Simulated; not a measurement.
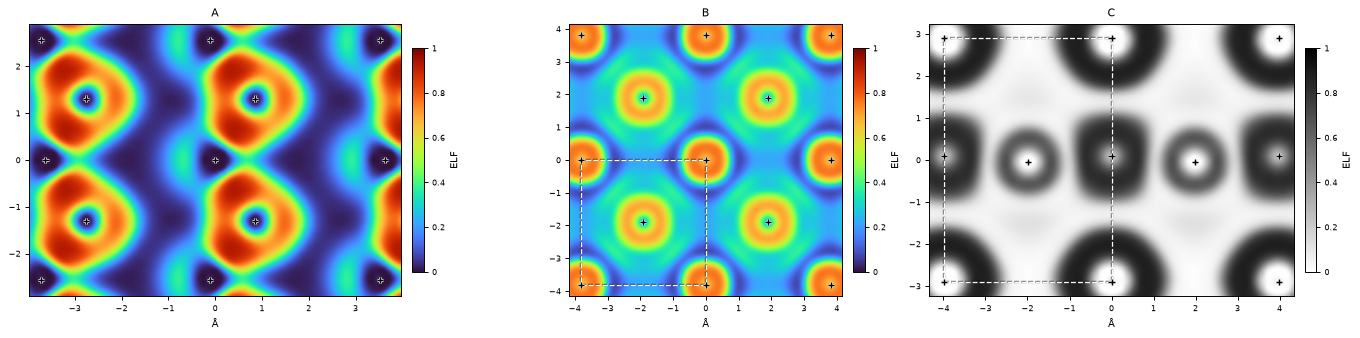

The ELF of 3 systems, each on a plane through atoms (crosses mark nuclei in the plane).

These are results of DFT PBE, scalar-relativistic, plane waves, PAW, not measurements.

System 1: BN, the (011) plane of the conventional cell. Space group C222₁; a cell that goes back to a database of computed crystals (as listed there, or changed since), not necessarily the ambient phase; not relaxed (largest force 1.1 eV/Å).

```
B N
1.0
     0.00000   -3.62600    0.00000
     0.00000    0.00000   -3.62600
     3.62600    0.00000    0.00000
B N
4 4
Direct
  0.26379 0.00000 0.50000
  0.76379 0.50000 0.50000
  0.73621 0.00000 0.00000
  0.23621 0.50000 0.00000
  0.50000 0.26225 0.25000
  0.00000 0.76225 0.25000
  0.00000 0.23775 0.75000
  0.50000 0.73775 0.75000
```

System 2: BaTiO3, the (011̄) plane of the conventional cell. Space group P4mm; computed without spin polarisation.

```
Ba Ti O
1.0
     3.98526    0.00000    0.00000
     0.00000    3.98526    0.00000
     0.00000    0.00000    4.20222
Ba Ti O
1 1 3
Direct
  0.00000 0.00000 0.98930
  0.50000 0.50000 0.47205
  0.50000 0.50000 0.04088
  0.50000 0.00000 0.52038
  0.00000 0.50000 0.52038
```

System 3: VIr3, the (001) plane of the calculation cell. Space group Pm-3m; computed pressure about 6 GPa in this cell; the program warned that a starting moment wasn't kept; spin-polarised, but the moments vanished.

```xyz
8
Lattice="3.8120 0.0000 0.0000 0.0000 3.8120 0.0000 0.0000 0.0000 7.6240" Properties=species:S:1:pos:R:3 pbc="T T T"
V     0.0000    0.0000    0.0000
Ir    0.0000    1.9060    1.9060
Ir    1.9060    0.0000    1.9060
Ir    1.9060    1.9060    0.0000
V     0.0000    0.0000    3.8120
Ir    0.0000    1.9060    5.7180
Ir    1.9060    0.0000    5.7180
Ir    1.9060    1.9060    3.8120
```

### Which map belongs to which system?

Panel A is system 1, BN: the plane holds B and N. B–N (1.57 Å): the ELF peaks at about 0.95 between the atoms (a polar covalent bond). Panel B is system 3, VIr3: the plane holds V and Ir. V–Ir (2.70 Å): the ELF is about 0.35 at the midpoint. Panel C is system 2, BaTiO3: the plane holds Ba, Ti and O. Ba–O (2.80 Å): the ELF is about 0.15 at the midpoint; a largely ionic contact.

Cost: 3 timed runs behind this (PBE single point; inputs of 4 to 8 atoms) took 2 s to 2.9 min of wall time each, on 1 to 2 threads of Arm Neoverse V1 or Arm Neoverse V2. Launch command of the longest: `dft run input.yaml --threads 1 --pin off --max-ram 2560MiB --backend cpu --events-out ev --progress --plain --runs-dir out`. The hosts were shared with other jobs. The program was a development build.
